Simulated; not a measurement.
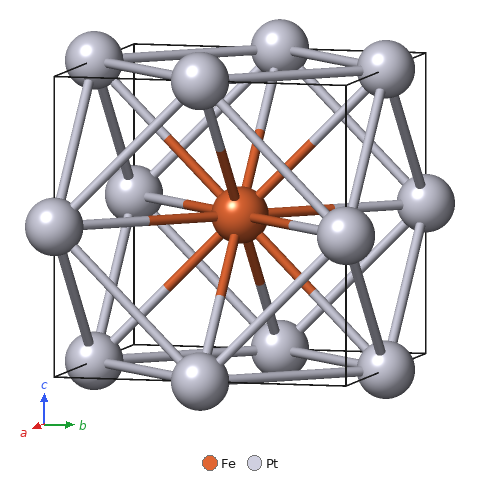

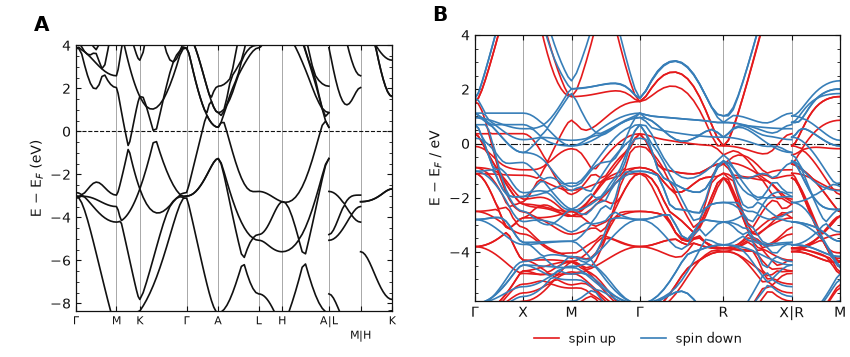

The first picture shows a structure, the second two computed band structures of different materials (energies from the Fermi level, put mid-gap where there is a gap). The structure was calculated with DFT PBE, scalar-relativistic, plane waves, PAW, spin-polarised.

Q: Which plot belongs to the structure shown?

A: B. The structure is FePt$_{3}$, space group Pm-3m (No. 221), 4 atoms in the cell, and the calculation gives a metal. The other plot: A is HfB$_{2}$, space group P6/mmm (No. 191), 3 atoms in the cell (PBE, metal).

Timing: of two timed runs behind this, the shorter took 60 s of wall time and the longer 79 s, on one thread of Arm Neoverse N1 or Arm Neoverse V2. Shared hosts; development build.
